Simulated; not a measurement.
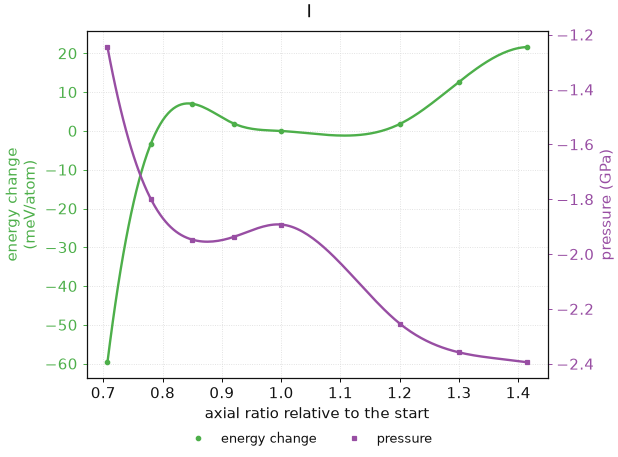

Plotted: energy change and pressure against relative axial ratio for I, space group Im-3m (No. 229).

Structure:
```
CELL_PARAMETERS angstrom
-2.08938 2.08938 2.08938
2.08938 -2.08938 2.08938
2.08938 2.08938 -2.08938
ATOMIC_POSITIONS crystal
I 0.00000 0.00000 0.00000
```

Method: deformation of a crystal at fixed volume, lengths along the axis scaled against those across it, fractional coordinates fixed, by plane-wave density functional theory with PAW datasets, free energies less that of the undisturbed cell, pressure positive in compression; scalar-relativistic. Level: PBE with D3(BJ), no spin polarisation.

```json
{"setting": "wave cutoff", "value": "420 eV"}
{"setting": "k mesh", "value": "18×18×18"}
{"setting": "occupations", "value": "Gaussian"}
{"setting": "smearing width", "value": "0.15 eV"}
{"setting": "k shift", "value": "(0, 0, 0) (mesh steps)"}
{"setting": "start", "value": "as given"}
{"setting": "path", "value": "tetragonal"}
{"setting": "axis direction", "value": "(0, 0, 1) (Cartesian unit vector)"}
```

> Where is the energy change lowest, and are there other minima?

The lowest computed point is at relative axial ratio 0.707 (−59.62 meV/atom), at the edge of the range, so the minimum may lie beyond it; there is a further local minimum at 1.000 (0.00 meV/atom); the curve passes over a maximum at 0.850 (7.02 meV/atom).

> Read off the course of the pressure.

It goes from −1.245 GPa at relative axial ratio 0.707 to −2.394 GPa at 1.414, not monotonically.

Caveats: no spin polarisation, a magnetic state may lie lower; reference crystal is not relaxed.

Time and hardware: 8 of the runs behind this (PBE+D3(BJ) single point) took 4.6 to 12 s of wall time each (median 11 s), on one thread (processor not recorded). The program was a development build.
